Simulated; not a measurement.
## Single-point calculation, with input and output: SnO₂

SnO₂ (12 atoms in the cell), computed with DFT PBEsol, scalar-relativistic, plane waves, PAW, PAW set soft_1, no spin polarisation.

The structure derives from a Materials Project entry. Figures and captions count atoms from 1; the log counts them from 0 in places.

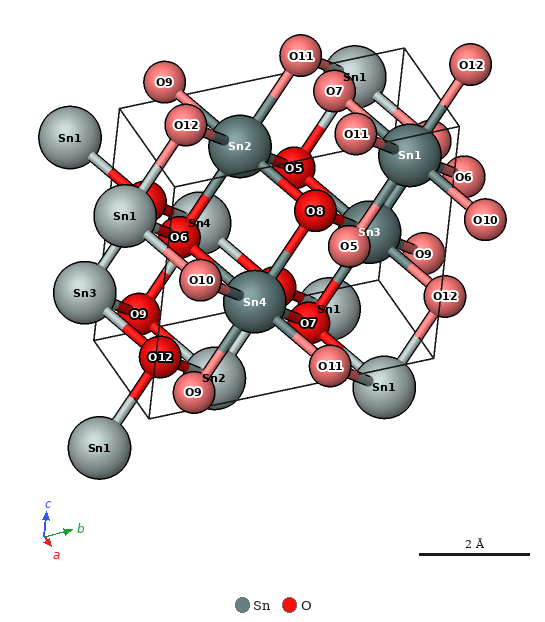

Figure 1. The input geometry (ball-and-stick view of the cell of the calculation, seen slightly off an axis; neighbours outside the cell are drawn fainter; atoms are numbered from 1 in the order of the input). An atom can appear more than once, as a periodic image. Near neighbours in the periodic cell (some may lie outside the picture): Sn has 6 O at 1.99 Å; O has 3 Sn at 1.99 Å.

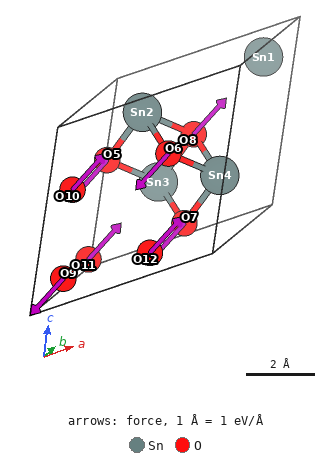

Figure 2. Forces on the atoms as pink arrows (ball-and-stick view of the cell of the calculation, seen slightly off an axis; atoms are numbered from 1 in the order of the input); the smallest are left out. The largest act on O5, O6, O7, O9, O10, O11 and 1 more (1.70 eV/Å); O8 (1.69 eV/Å). The geometry is not a stationary point of this energy.

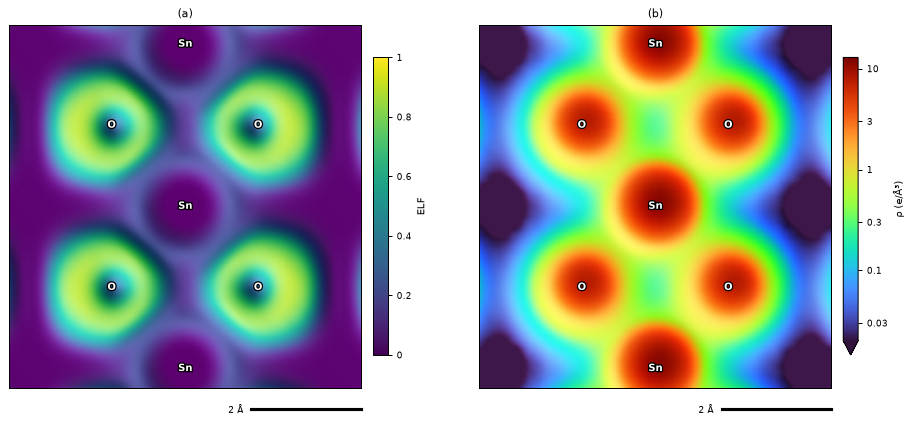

Figure 3. (a) ELF; (b) valence charge density (pseudo) on the (011) plane of the calculation cell. Sn–O (1.99 Å): ρ at the midpoint is about 0.75 e/Å³; the ELF is about 0.30 at the midpoint. Away from the nuclei the density in this plane falls to 0.01 e/Å³ at its lowest. The fields are those of the smooth PAW valence density.

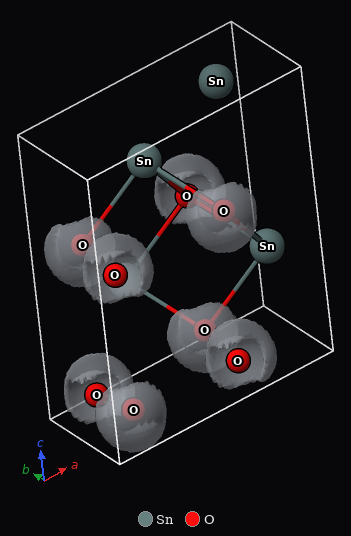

Figure 4. Isosurface of the electron localisation function at 0.8 (grey), seen slightly off an axis. Core shells and regions of very low density are left out. Sticks mark near contacts. The outline is the calculation cell. Values along some short contacts: Sn–O (1.99 Å): the ELF is about 0.30 at the midpoint.

These pictures come from the run below.

## Input file
```yaml
crystal:
  lattice:
    - [2.9548380327, 1.7059765336, 4.5868935727]
    - [-2.9548380327, 1.7059765336, 4.5868935727]
    - [0.0, -3.4119530671, 4.5868935728]
  atoms:
    - { symbol: Sn, position: [0.8646807174, 0.8646807174, 0.8646807174] }
    - { symbol: Sn, position: [0.3648245829, 0.3648245829, 0.8648190111] }
    - { symbol: Sn, position: [0.3648245829, 0.8648190111, 0.3648245829] }
    - { symbol: Sn, position: [0.8648190111, 0.3648245829, 0.3648245829] }
    - { symbol: O, position: [0.1235003534, 0.6233501671, 0.6233501671] }
    - { symbol: O, position: [0.6233501671, 0.1235003534, 0.6233501671] }
    - { symbol: O, position: [0.6233501671, 0.6233501671, 0.1235003534] }
    - { symbol: O, position: [0.6062113146, 0.6062113146, 0.6062113146] }
    - { symbol: O, position: [0.1234715296, 0.1234715296, 0.1234715296] }
    - { symbol: O, position: [0.1060883083, 0.1060883083, 0.6062369573] }
    - { symbol: O, position: [0.1060883083, 0.6062369573, 0.1060883083] }
    - { symbol: O, position: [0.6062369573, 0.1060883083, 0.1060883083] }
basis:
  ecutwfc: 520.0
kpoints:
  mp_grid: { grid: [6, 6, 6] }
hamiltonian:
  xc: pbesol
  pseudopotentials: { kind: paw, paw: { folder: soft_1 } }
scf:
  occupations: { method: gaussian, width: 0.05 }
output:
  forces: true
  stress: true
  eigenvalues: true
  write_density: true
  write_potential: true
  elf: true
  volumetric_format: npy
```

Launched with:
```bash
dft run input.yaml --threads 2 --pin off --max-ram 4096MiB --backend cpu --events-out ev --progress --plain --runs-dir out
```

## What the program printed
```
Warning: [file] the record states the generating functional pbe (its physics header spells it `PBE`), which answers neither for hamiltonian.xc's functional nor for the pbesol family's — results may be inconsistent (PPs are generated against a specific XC)
Warning: [file] the record states the generating functional pbe (its physics header spells it `PBE`), which answers neither for hamiltonian.xc's functional nor for the pbesol family's — results may be inconsistent (PPs are generated against a specific XC)
Engine: dft, aarch64-unknown-linux-gnu
Pseudopotentials: kind: paw
Pseudopotential: Sn, paw, valence charge 14, recommended cutoff 420 eV (normal), [file]
Pseudopotential: O, paw, valence charge 6, recommended cutoff 420 eV (normal), [file]
Functional definition: PBEsol
  exchange = pbesol_x
  correlation = pbesol_c
Crystal: 12 atoms, lattice volume = 138.732 Å³
Basis set: ecut = 520 eV, 3719 PW (Γ), exchange–correlation on 90×90×90 points (8 copies of the dense FFT grid, shifted against one another)
Bands: 64, of which v1, the nominal top of the filled ones, is band 52 counted from 1 (51 counted from 0)
Symmetry: 6 space group operations
Space group: R3m (ITA 160), of the structure as read, at distance tolerance 5.2e-5 Å
k-points: 32 of 216 (time reversal used)
Non-local potential: Sn, projectors of the file, l = 0: 2, l = 1: 2, l = 2: 2, l = 3: 1
Non-local potential: O, projectors of the file, l = 0: 2, l = 1: 2, l = 2: 1
PAW form: soft (Blöchl's): semilocal exchange-correlation on the pseudo side does not see the compensation charge
PAW frozen core: Sn, regenerated for the run's functional, and the local potential with it (the file was generated under x = pbe(κ = 0.804, μ = 0.2195149727645171), c = pbe(β = 0.06672455060314922))
PAW frozen core: O, regenerated for the run's functional, and the local potential with it (the file was generated under x = pbe(κ = 0.804, μ = 0.2195149727645171), c = pbe(β = 0.06672455060314922))
PAW one-centre angular grid: Sn, 590 points (default); XC on 64 Gauss nodes
PAW one-centre angular grid: O, 110 points (default); XC on 64 Gauss nodes
Initial density: superposition of atomic densities (chi_scale 0.1, normalization cell, long waves kept (reshape's long-wave potential 0.10 eV rms))
Initial wavefunctions: pseudopotential atomic-orbital guess
Functional: x = pbesol(κ = 0.804, μ = 0.12345679012345678), c = pbesol(β = 0.046)
SCF iter   1: F=—  HF=-28283.003478 eV  |F-HF|=—  |Δ(HF+E_count)|=         —  Δρ=7.35e-2  dr2=6.56e0  ethr=3.10e-3  ⟨swp⟩=6.7  Hψ=8491  notcnv=0  defer=32
preconditioner: auto → Resta (q_TF=auto, 2.600 Å⁻¹)  ε∞=3.3  [insulator: Δε(μ)=3.776 eV  Ē_g=20.990 eV  σ=0.050 eV  W_gap=1.00  n_scr=50 (ndim 8)  ℏωp=32.2 eV  f_vac=0.028  D(μ)=0.00/eV (n_scr^D=0)  ε∞_Penn≈3.3]
SCF iter   2: F=—  HF=-28281.534786 eV  |F-HF|=—  |Δ(HF+E_count)|=    1.47e0  Δρ=3.51e-2  dr2=1.42e0  ethr=3.10e-3  ⟨swp⟩=3.8  Hψ=4360  notcnv=0  defer=153
SCF iter   3: F=—  HF=-28281.223944 eV  |F-HF|=—  |Δ(HF+E_count)|=   3.11e-1  Δρ=9.62e-3  dr2=1.47e-1  ethr=1.37e-3  ⟨swp⟩=2.9  Hψ=3049  notcnv=0  defer=153
SCF iter   4: F=—  HF=-28281.207158 eV  |F-HF|=—  |Δ(HF+E_count)|=   1.68e-2  Δρ=2.40e-3  dr2=5.98e-3  ethr=1.42e-4  ⟨swp⟩=2.1  Hψ=2921  notcnv=0  defer=153
SCF iter   5: F=—  HF=-28281.213184 eV  |F-HF|=—  |Δ(HF+E_count)|=   6.03e-3  Δρ=7.71e-4  dr2=6.58e-4  ethr=5.75e-6  ⟨swp⟩=2.7  Hψ=3641  notcnv=0  defer=153
SCF iter   6: F=—  HF=-28281.214385 eV  |F-HF|=—  |Δ(HF+E_count)|=   1.20e-3  Δρ=1.24e-4  dr2=2.08e-5  ethr=6.33e-7  ⟨swp⟩=2.0  Hψ=2859  notcnv=0  defer=153
SCF iter   7: F=—  HF=-28281.214534 eV  |F-HF|=—  |Δ(HF+E_count)|=   1.49e-4  Δρ=3.92e-5  dr2=1.71e-6  ethr=2.00e-8  ⟨swp⟩=2.0  Hψ=3288  notcnv=0  defer=153
SCF iter   8: F=—  HF=-28281.214536 eV  |F-HF|=—  |Δ(HF+E_count)|=   2.62e-6  Δρ=4.55e-5  dr2=2.21e-6  ethr=1.64e-9  ⟨swp⟩=3.2  Hψ=3980  notcnv=0  defer=153
SCF iter   9: F=-28281.214536 eV  HF=-28281.214536 eV  |F-HF|=7.32e-9  |Δ(HF+E_count)|=   3.07e-7  Δρ=4.69e-6  dr2=2.12e-8  ethr=9.62e-11  ⟨swp⟩=21.2  Hψ=19480  notcnv=0
SCF 1 converged in 9 iterations: F = -28281.214536 eV  dr2 = 2.12e-8
  greatest PAW one-centre occupation: 0.998 electrons in one spin orbital (limit 2), on the Sn atom at site 3 (counted from 0), in its partial waves of l = 2
SCF converged after 9 iterations
Free energy (F): -28281.214536 eV
Harris-Foulkes:  -28281.214536 eV  (|F-HF|=7.32e-9)
Internal energy: -28281.214536 eV  (E = F + TS)
E sigma→0 (E₀):  -28281.214536 eV
Fermi energy:    10.851648 eV
--- Per-component energies (eV) ---
  E_band       = -234.202573
  E_kinetic    = 2071.872899
  E_local      = -7677.841714  (includes V_loc(G=0)·N_el)
  E_nonlocal   = 1021.490039
  E_hartree    = 3541.088449
  E_xc         = -1074.023490
  E_vxc        = -1061.443737  (∫ρ·V_xc dr)
  E_paw        = -18463.209516  (= ΣΔE_a)
  E_vpaw       = -1670.461659  (= ΣTr[D̂ρ^β])
  E_aug_tail   = 0.002196  (compensation charges beyond the density's cutoff)
  E_ewald      = -7702.015061
  E_core_change = 1.421661  (= ΣΔE_core)
  E_smearing   = -0.000000  (= −TS)
  E_closure    = 0.000000  (closes the sum)
  Σ components = -28281.214536   (vs F -28281.214536, Δ=0.00e0)
--- Forces (eV/Å), atoms counted from 1 ---
  atom   1  Sn    -0.00000000    -0.00000000    -0.00103329
  atom   2  Sn     0.00000000     0.00340203     0.00029429
  atom   3  Sn     0.00294625    -0.00170102     0.00029429
  atom   4  Sn    -0.00294625    -0.00170102     0.00029429
  atom   5  O      0.00202779     0.00117074    -1.69604205
  atom   6  O     -0.00202779     0.00117074    -1.69604205
  atom   7  O     -0.00000000    -0.00234149    -1.69604205
  atom   8  O      0.00000000     0.00000000     1.69290426
  atom   9  O     -0.00000000    -0.00000000    -1.70158688
  atom  10  O      0.00000000    -0.00240506     1.69898574
  atom  11  O     -0.00208284     0.00120253     1.69898574
  atom  12  O      0.00208284     0.00120253     1.69898574
  max |Σ_I F_I| component: 1.98e-6 eV/Å
--- Stress (GPa, compression-positive) ---
       52.685271       0.000000       0.000000
        0.000000      52.685271      -0.000000
        0.000000      -0.000000      18.064767
  P = ⅓ Tr σ = 41.1451 GPa (411.451 kbar)
--- Band table (eV; the first three rows and the last of 32) ---
  k-point 0: bands = ["-12.1315", "-12.1315", "-12.1314", "-11.3740", "-10.5622", "-10.5622", "-10.4562", "-10.4562", "-10.4562", "-10.2538", "-10.2538", "-10.2538", "-10.0385", "-10.0385", "-9.9227", "-9.9227", "-9.9227", "-9.8710", "-9.8710", "-9.8709", "-9.5880", "-8.4770", "-8.4770", "-8.4770", "-7.8132", "-5.2814", "-5.2814", "-5.2814", "2.0837", "2.0837", "2.0837", "3.5582", "3.5582", "3.5582", "4.4723", "5.7246", "5.7246", "5.7246", "7.3572", "7.3572", "7.3572", "7.7434", "7.7434", "8.5308", "8.5308", "8.7278", "8.7775", "8.7775", "8.7775", "9.0902", "9.0903", "9.0903", "12.6123", "15.7701", "15.9639", "15.9639", "15.9639", "16.7785", "16.7785", "16.7785", "21.6188", "21.6188", "21.6188", "21.9002"]
  k-point 1: bands = ["-12.0653", "-12.0653", "-12.0579", "-11.2834", "-10.6908", "-10.5274", "-10.4495", "-10.4494", "-10.4444", "-10.4110", "-10.4110", "-10.2531", "-10.1076", "-10.0438", "-9.9771", "-9.9657", "-9.9657", "-9.9085", "-9.9085", "-9.9063", "-9.5590", "-8.6374", "-8.2360", "-8.2360", "-7.5627", "-5.4044", "-5.3783", "-5.3783", "2.1370", "2.1370", "2.3402", "3.7283", "3.7283", "3.7951", "4.4771", "5.5852", "5.5852", "5.8490", "7.2451", "7.2701", "7.3176", "7.3176", "7.5944", "8.2173", "8.5456", "8.5997", "8.5997", "8.7604", "8.7649", "9.0061", "9.0061", "9.0626", "13.1193", "16.0633", "16.1688", "16.2185", "16.2186", "16.7991", "17.1690", "17.1691", "21.2971", "21.4823", "21.4823", "21.5623"]
  k-point 2: bands = ["-11.8904", "-11.8904", "-11.8443", "-11.1857", "-10.8667", "-10.8154", "-10.8154", "-10.4349", "-10.4275", "-10.3539", "-10.3539", "-10.2636", "-10.2018", "-10.1427", "-10.0706", "-10.0706", "-10.0543", "-9.9880", "-9.9127", "-9.9126", "-9.4657", "-8.9834", "-7.8117", "-7.8117", "-6.9913", "-5.7750", "-5.5998", "-5.5997", "2.2664", "2.2664", "3.0383", "4.0612", "4.0612", "4.3876", "4.4048", "5.3977", "5.3977", "6.1902", "6.1950", "7.0373", "7.0374", "7.1101", "7.1990", "7.6164", "8.4079", "8.4079", "8.5890", "8.7138", "8.7990", "8.7990", "8.8048", "8.9885", "14.2023", "15.9976", "16.7586", "16.7586", "17.0401", "17.0555", "18.1530", "18.1530", "20.2829", "20.5552", "20.6729", "20.6729"]
  k-point 31: bands = ["-12.1395", "-12.1395", "-12.1394", "-11.3348", "-10.5618", "-10.5618", "-10.4559", "-10.4559", "-10.4559", "-10.2556", "-10.2556", "-10.2556", "-10.0380", "-10.0380", "-9.9255", "-9.9255", "-9.9255", "-9.8710", "-9.8710", "-9.8710", "-9.4583", "-8.4298", "-8.4298", "-8.4298", "-8.0698", "-5.3897", "-5.3896", "-5.3896", "2.3850", "2.3850", "2.3850", "3.8797", "3.8797", "3.8797", "5.4005", "5.8586", "5.8586", "5.8586", "6.9354", "6.9354", "6.9354", "7.0867", "7.6571", "7.6571", "8.2809", "8.2810", "8.2810", "8.5724", "8.5724", "8.5724", "8.6049", "8.6049", "14.0902", "15.9147", "16.5304", "16.5304", "16.5304", "17.7212", "17.7213", "17.7213", "21.2564", "21.2565", "21.2565", "21.8876"]
```

## Summary

```json
{"quantity": "outcome", "value": "converged"}
{"quantity": "space group (tolerance 0.01 Å)", "value": "R-3m (166)"}
{"quantity": "electrons treated", "value": "104"}
{"quantity": "free energy", "value": "−28281.2145 eV"}
{"quantity": "Fermi energy", "value": "10.852 eV"}
{"quantity": "gap on the k-point mesh", "value": "3.52 eV"}
{"quantity": "pressure", "value": "41.15 GPa"}
{"quantity": "largest force (length of the vector)", "value": "1.702 eV/Å"}
{"quantity": "hardware", "value": "2 threads of Arm Neoverse N1, 98 GiB of memory available, shared host"}
{"quantity": "wall time", "value": "50 s (CPU time 98 s)"}
{"quantity": "peak memory", "value": "0.59 GiB"}
```

Warnings of the run: the PAW datasets were made with another functional.
